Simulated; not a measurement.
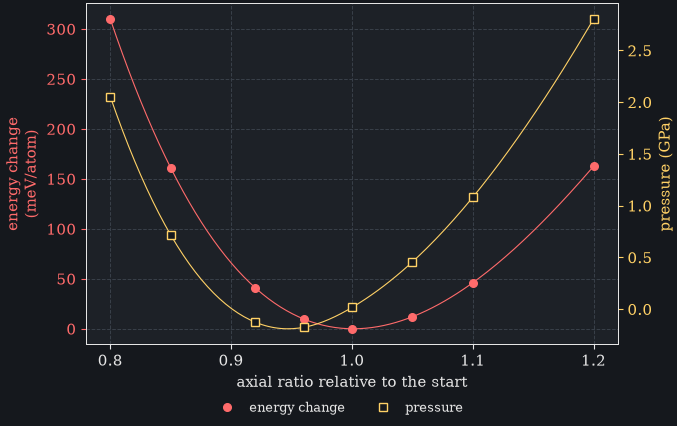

The figure shows the energy change and pressure against relative axial ratio for Sc₂Al, space group P6_3/mmc (No. 194).

Cell as given: a = 4.851 Å, b = 4.851 Å, c = 6.085 Å, α = 90.00°, β = 90.00°, γ = 120.00°; 6 atoms.

Calculation: deformation of a crystal at fixed volume, lengths along the axis scaled against those across it, fractional coordinates fixed, by plane-wave density functional theory with PAW datasets, free energies less that of the undisturbed cell, pressure positive in compression; scalar-relativistic. Level: PBEsol, no spin polarisation.

| setting | value |
| --- | --- |
| wave cutoff | 420 eV |
| k mesh | 12×12×10 |
| occupations | Gaussian |
| smearing width | 0.15 eV |
| k shift | (0, 0, 0) (mesh steps) |
| start | relaxed |
| path | axial |
| axis direction | (0, 0, 1) (Cartesian unit vector) |

Tabulate the plotted points.

| axial ratio relative to the start | energy change (meV/atom) | pressure (GPa) |
| --- | --- | --- |
| 0.80 | 310 | 2.054 |
| 0.85 | 161 | 0.717 |
| 0.92 | 41 | −0.126 |
| 0.96 | 10 | −0.176 |
| 1.00 | 0 | 0.016 |
| 1.05 | 12 | 0.456 |
| 1.10 | 46 | 1.081 |
| 1.20 | 163 | 2.804 |

Caveats: the atomic fractions, and in a volume scan the shape, are frozen while scaling, which makes layered, chain and framework solids too stiff.

Run times: 8 of the runs behind this (PBEsol single point; inputs of 6 atoms) needed 24 to 34 s of wall time each (median 27 s), on one thread of Arm Neoverse V2. Launch command: `dft run input.yaml --threads 1 --pin off --max-ram 2560MiB --backend cpu --events-out ev --progress --plain --runs-dir out`. The hosts were shared, so the times are rough. The program was a development build.
